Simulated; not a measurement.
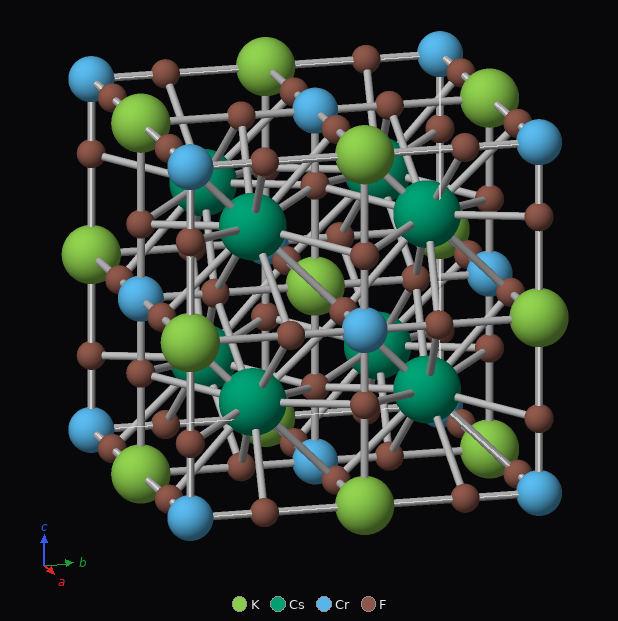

The image is a ball-and-stick drawing of a crystal, viewed slightly off an axis. The conventional unit cell is drawn as a box.

Bonding distances used: Cr–F up to 2.45 Å, Cs–F up to 3.91 Å, F–K up to 3.32 Å (cut-off distances).

The composition is Cs₂KCrF₆.

> Which textbook structure type do you recognise?

Double perovskite (elpasolite, K₂NaAlF₆ type).

> Which atoms are bonded to K?

Six F in an octahedral arrangement.

> Describe the bonded network.

With all bonds counted the structure is a three-dimensional framework. Leaving out the bonds to Cs and K, what remains is separate CrF6 groups.

The cell started as a structure as deposited in the Crystallography Open Database. The structure drawn was relaxed with the program, DFT PBE, scalar-relativistic, plane waves, PAW.

Run time: the PBE cell relaxation behind this (10 atoms in its input) took 3.9 min (wall time) on one thread of Arm Neoverse V1, with a peak memory of 0.65 GiB. The host was shared, and the program was a development build.
